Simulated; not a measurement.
BiTeBr: band-structure calculation

System: BiTeBr (P3m1, 3 atoms in the cell).
Method: DFT, PBE, plane waves, PAW, no spin polarisation.

The structure derives from a Materials Project entry. The geometry comes from this level: r2scan-rvv10 (a point of a series of strains). It belongs to a series of runs on one base structure; here: uniaxial_z strain -5.0%. Figures and captions count atoms from 1; the log counts them from 0 in places.

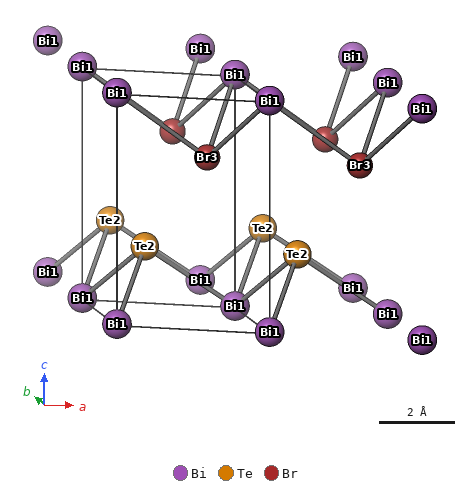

*The structure as given in the input (ball-and-stick view of the cell of the calculation, repeated 2 × 2 × 1, seen slightly off an axis; atoms are numbered from 1 in the order of the input). An atom can appear more than once, as a periodic image.*

Near neighbours in the periodic cell (some may lie outside the picture): Bi has 3 Br at 3.09 Å and 3 Te at 3.01 Å; Te has 3 Bi at 3.01 Å; Br has 3 Bi at 3.09 Å.

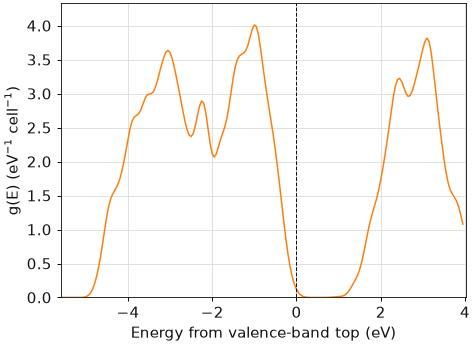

*Density of states (the curve is built from the levels of the k mesh with Gaussians 0.3 eV wide, which also blur the band edges), with energies from the valence-band top.*

There is a gap of 1.00 eV on the k-point mesh. Small ripples come from the finite k-point mesh.

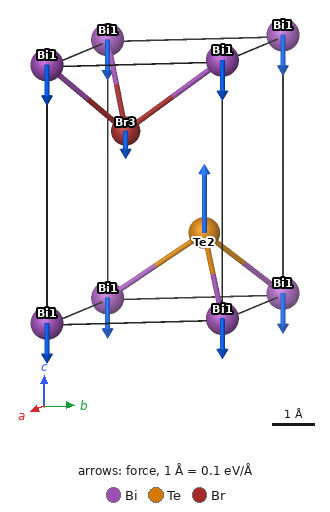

*Forces on the atoms as blue arrows (ball-and-stick view of the cell of the calculation, seen slightly off an axis; atoms are numbered from 1 in the order of the input).*

The largest act on Te2 (0.17 eV/Å); Bi1 (0.10 eV/Å); Br3 (0.07 eV/Å). The geometry is not a stationary point of this energy.

The input and output of the run follow.

### Input
```yaml
crystal:
  lattice:
    - [4.2842613252, 0.0, 0.0]
    - [-2.1421306626, 3.7102791441, 0.0]
    - [0.0, 0.0, 6.2825643826]
  atoms:
    - { symbol: Bi, position: [0.0, 0.0, 0.0072983433] }
    - { symbol: Te, position: [0.3333333333, 0.6666666667, 0.2797529136] }
    - { symbol: Br, position: [0.6666666667, 0.3333333333, 0.7129487432] }
kpoints:
  mp_grid: { grid: [12, 12, 4] }
  band_path:
    path:
      - [0.0, 0.0, 0.0]
      - [0.5, 0.0, 0.0]
      - [0.3333333333, 0.3333333333, 0.0]
      - [0.0, 0.0, 0.5]
      - [0.5, 0.0, 0.5]
      - [0.3333333333, 0.3333333333, 0.5]
      - [-0.026042, 0.010417, -0.5]
    npoints: 1
hamiltonian:
  xc: pbe
scf:
  occupations: { method: fermi_dirac, width: 0.02 }
  n_extra_bands: 4
output:
  forces: true
  stress: true
  eigenvalues: true
```

Run as:
```bash
dft run input.yaml --threads 4 --pin off --max-ram 4608MiB --backend cpu --events-out ev --progress --plain --runs-dir out
```

### Output
```
scf.n_extra_bands = 4 over 19 filled bands (N_el = 38.0): the run solves 23 bands
Engine: dft, x86_64-unknown-linux-gnu
Pseudopotentials: kind: paw
Pseudopotential: Bi, paw, valence charge 15, recommended cutoff 420 eV (normal), Bi.paw
Pseudopotential: Te, paw, valence charge 16, recommended cutoff 420 eV (normal), Te.paw
Pseudopotential: Br, paw, valence charge 7, recommended cutoff 420 eV (normal), Br.paw
Functional definition: PBE
  parameter kappa = 0.804
  parameter beta = 0.06672455060314922
  exchange = pbe_x(kappa = kappa, mu = beta*pi^2/3)
  correlation = pbe_c(beta = beta)
Crystal: 3 atoms, lattice volume = 99.866 Å³
Basis set: ecut = 420 eV, 1971 PW (Γ), exchange–correlation on 60×60×90 points (8 copies of the dense FFT grid, shifted against one another)
Bands: 23, of which v1, the nominal top of the filled ones, is band 19 counted from 1 (18 counted from 0)
Symmetry: 6 space group operations
Space group: P3m1 (ITA 156), of the structure as read, at distance tolerance 4.6e-5 Å
k-points: 69 of 576 (time reversal used)
Non-local potential: Bi, projectors of the file, l = 0: 2, l = 1: 2, l = 2: 2, l = 3: 2
Non-local potential: Te, projectors of the file, l = 0: 2, l = 1: 2, l = 2: 2, l = 3: 2
Non-local potential: Br, projectors of the file, l = 0: 2, l = 1: 2, l = 2: 2
PAW form: soft (Blöchl's): semilocal exchange-correlation on the pseudo side does not see the compensation charge
PAW one-centre angular grid: Bi, 590 points (default); XC on 64 Gauss nodes
PAW one-centre angular grid: Te, 590 points (default); XC on 64 Gauss nodes
PAW one-centre angular grid: Br, 110 points (default); XC on 64 Gauss nodes
Initial density: superposition of atomic densities (neutral atoms: chi_scale 0, normalization atom), corrected by the library's trained network
Initial wavefunctions: pseudopotential atomic-orbital guess
Functional: x = pbe(κ = 0.804, μ = 0.2195149727645171), c = pbe(β = 0.06672455060314922)
SCF iter   1: F=—  HF=-22161.112493 eV  |F-HF|=—  |Δ(HF+E_count)|=         —  Δρ=1.31e-3  dr2=2.86e-3  ethr=1.77e-3  ⟨swp⟩=7.9  Hψ=8340  notcnv=0
preconditioner: auto → Resta (q_TF=auto, 2.322 Å⁻¹)  ε∞=4.1  [insulator: Δε(μ)=0.996 eV  Ē_g=8.955 eV  σ=0.020 eV  W_gap=1.00  n_scr=22 (ndim 8)  ℏωp=15.8 eV  f_vac=0.035  D(μ)=0.00/eV (n_scr^D=0)  ε∞_Penn≈4.1]
SCF iter   2: F=—  HF=-22161.109903 eV  |F-HF|=—  |Δ(HF+E_count)|=   2.59e-3  Δρ=5.82e-4  dr2=2.45e-4  ethr=7.52e-6  ⟨swp⟩=2.6  Hψ=3768  notcnv=0
SCF iter   3: F=—  HF=-22161.110095 eV  |F-HF|=—  |Δ(HF+E_count)|=   1.92e-4  Δρ=2.57e-4  dr2=4.93e-5  ethr=6.45e-7  ⟨swp⟩=2.2  Hψ=2287  notcnv=0
SCF iter   4: F=—  HF=-22161.110160 eV  |F-HF|=—  |Δ(HF+E_count)|=   6.54e-5  Δρ=6.55e-5  dr2=4.56e-6  ethr=1.30e-7  ⟨swp⟩=2.0  Hψ=2148  notcnv=0
SCF iter   5: F=—  HF=-22161.110166 eV  |F-HF|=—  |Δ(HF+E_count)|=   5.53e-6  Δρ=1.65e-5  dr2=5.24e-7  ethr=1.20e-8  ⟨swp⟩=2.0  Hψ=2168  notcnv=0
SCF iter   6: F=-22161.110167 eV  HF=-22161.110167 eV  |F-HF|=3.94e-8  |Δ(HF+E_count)|=   5.00e-7  Δρ=6.38e-6  dr2=5.81e-8  ethr=2.63e-10  ⟨swp⟩=7.8  Hψ=8388  notcnv=0
SCF 1 converged in 6 iterations: F = -22161.110167 eV  dr2 = 5.81e-8
  greatest PAW one-centre occupation: 0.998 electrons in one spin orbital (limit 2), on the Te atom at site 1 (counted from 0), in its partial waves of l = 2
NSCF: frozen V_eff on 7 k-points
SCF converged after 6 iterations
Free energy (F): -22161.110167 eV
Harris-Foulkes:  -22161.110167 eV  (|F-HF|=3.94e-8)
Internal energy: -22161.110167 eV  (E = F + TS)
E sigma→0 (E₀):  -22161.110167 eV
Fermi energy:    7.519137 eV
--- Per-component energies (eV) ---
  E_band       = -420.809473
  E_kinetic    = 615.351620
  E_local      = -3463.063345  (includes V_loc(G=0)·N_el)
  E_nonlocal   = 321.682509
  E_hartree    = 1567.349713
  E_xc         = -540.635103
  E_vxc        = -352.441566  (∫ρ·V_xc dr)
  E_paw        = -17571.529237  (= ΣΔE_a)
  E_vpaw       = -677.037528  (= ΣTr[D̂ρ^β])
  E_aug_tail   = -0.000591  (compensation charges beyond the density's cutoff)
  E_ewald      = -3090.265734
  E_smearing   = -0.000000  (= −TS)
  E_closure    = -0.000000  (closes the sum)
  Σ components = -22161.110167   (vs F -22161.110167, Δ=0.00e0)
--- Forces (eV/Å), atoms counted from 1 ---
  atom   1  Bi    -0.00000000    -0.00000000    -0.09950919
  atom   2  Te     0.00000000    -0.00000000     0.16842285
  atom   3  Br    -0.00000000     0.00000000    -0.06897006
  max |Σ_I F_I| component: 5.64e-5 eV/Å
--- Stress (GPa, compression-positive) ---
        2.590405       0.000000      -0.000000
        0.000000       2.590405      -0.000000
       -0.000000      -0.000000       3.365441
  P = ⅓ Tr σ = 2.8488 GPa (28.488 kbar)
--- Band table (eV; the first three rows and the last of 69) ---
  k-point 0: bands = ["-29.1593", "-29.1593", "-29.1443", "-29.1443", "-29.1375", "-15.7556", "-15.7556", "-15.7469", "-15.7409", "-15.7409", "-7.7596", "-5.1038", "-1.5816", "4.7942", "4.8661", "4.8661", "6.1119", "6.1119", "6.1256", "8.5687", "9.3319", "9.3319", "13.4809"]
  k-point 1: bands = ["-29.1593", "-29.1593", "-29.1443", "-29.1443", "-29.1374", "-15.7556", "-15.7556", "-15.7469", "-15.7409", "-15.7409", "-7.7277", "-5.2250", "-1.3858", "4.3800", "4.8447", "4.8447", "6.2058", "6.2058", "6.5734", "8.3380", "9.1370", "9.1370", "13.2070"]
  k-point 2: bands = ["-29.1593", "-29.1593", "-29.1443", "-29.1443", "-29.1374", "-15.7556", "-15.7556", "-15.7468", "-15.7409", "-15.7409", "-7.6940", "-5.3408", "-1.1885", "4.0541", "4.8252", "4.8252", "6.3054", "6.3054", "7.0214", "8.0164", "8.9449", "8.9449", "12.8789"]
  k-point 68: bands = ["-29.1584", "-29.1582", "-29.1446", "-29.1445", "-29.1365", "-15.7612", "-15.7563", "-15.7404", "-15.7401", "-15.7361", "-7.3010", "-3.5051", "-3.2085", "2.5849", "2.9067", "3.0764", "5.7748", "6.2366", "6.5237", "8.9981", "9.9219", "10.2593", "14.0797"]
```

### File bands.tsv
```
# k_distance	band_0	band_1	band_2	band_3	band_4	band_5	band_6	band_7	band_8	band_9	band_10	band_11	band_12	band_13	band_14	band_15	band_16	band_17	band_18	band_19	band_20	band_21	band_22
# fermi_ev = 7.519137
# lock_threshold_ev = 1e-6
# [0, 0, 0] at k_distance = 0.000000
# [0.5, 0, 0] at k_distance = 0.846727
# [0.3333333333, 0.3333333333, 0] at k_distance = 1.335585
# [0, 0, 0.5] at k_distance = 2.433755
# [0.5, 0, 0.5] at k_distance = 3.280482
# [0.3333333333, 0.3333333333, 0.5] at k_distance = 3.769340
# [-0.026042, 0.010417, -0.5] at k_distance = 5.184406
# levels_relative_to = fermi_ev
# free_energy_ev = -22161.110167
# largest_residual_norms_ev = 1.322e-3 1.293e-3 1.230e-3 1.333e-3 1.323e-3 1.484e-3 1.817e-3 1.611e-3 1.444e-3 1.782e-3 1.446e-3 2.646e-3 1.641e-3 1.595e-3 1.381e-3 1.332e-3 2.670e-3 1.397e-3 2.447e-3 1.491e-3 2.169e-3 9.927e-4 2.364e-3
0.000000	-36.678398	-36.678398	-36.663417	-36.663417	-36.656587	-23.274747	-23.274747	-23.266077	-23.260059	-23.260059	-15.278710	-12.622974	-9.100762	-2.724899	-2.653044	-2.653044	-1.407266	-1.407266	-1.393538	1.049516	1.812777	1.812777	5.961760
0.846727	-36.678329	-36.676793	-36.663884	-36.663477	-36.655722	-23.289587	-23.268044	-23.266706	-23.253568	-23.252365	-14.873265	-11.589126	-10.166855	-4.522564	-4.102964	-3.669342	-3.094687	-1.588189	-1.059312	1.192685	2.210540	3.676181	3.836249
1.335585	-36.677545	-36.677340	-36.663734	-36.663676	-36.655633	-23.280279	-23.275304	-23.259483	-23.259270	-23.255305	-14.825348	-11.044045	-10.753902	-4.248299	-3.873322	-3.804582	-3.204535	-2.748413	-2.096344	2.987532	3.454038	3.553229	5.741144
2.433755	-36.678394	-36.678394	-36.663407	-36.663407	-36.656568	-23.274736	-23.274736	-23.265959	-23.260056	-23.260056	-15.213092	-12.859924	-8.707616	-3.465079	-2.693944	-2.693944	-1.213763	-1.213763	-0.497774	0.497282	1.425733	1.425733	5.359807
3.280482	-36.678325	-36.676790	-36.663884	-36.663479	-36.655708	-23.289673	-23.268074	-23.266742	-23.253480	-23.252360	-14.863798	-11.531763	-10.282025	-5.250173	-3.359351	-3.320551	-2.448719	-2.245661	-1.531951	2.000750	2.205846	2.986894	5.095423
3.769340	-36.677546	-36.677341	-36.663739	-36.663682	-36.655628	-23.280340	-23.275417	-23.259489	-23.259286	-23.255229	-14.820131	-11.024281	-10.727612	-4.934247	-4.612480	-4.442769	-1.744342	-1.282568	-0.995462	1.478942	2.402728	2.740191	6.560516
5.184406	-36.678396	-36.678388	-36.663418	-36.663411	-36.656570	-23.274794	-23.274660	-23.265919	-23.260118	-23.260061	-15.211444	-12.855916	-8.712589	-3.463601	-2.697683	-2.697373	-1.277645	-1.223714	-0.495407	0.533461	1.439738	1.453673	5.371601
```

### Key numbers

- outcome: converged
- space group (tolerance 0.01 Å): P3m1 (156)
- electrons treated: 38
- free energy: −22161.1102 eV
- Fermi energy: 7.519 eV
- gap on the k-point mesh: 1.00 eV
- pressure: 2.85 GPa
- largest force (length of the vector): 0.168 eV/Å
- hardware: 4 threads of Intel Xeon @ 2.50GHz (Skylake/Cascade Lake), 189 GiB of memory available, shared host
- wall time: 9.5 s (CPU time 34 s)
- peak memory: 0.49 GiB

### Notes

Spin–orbit coupling is left out, which matters for Bi.
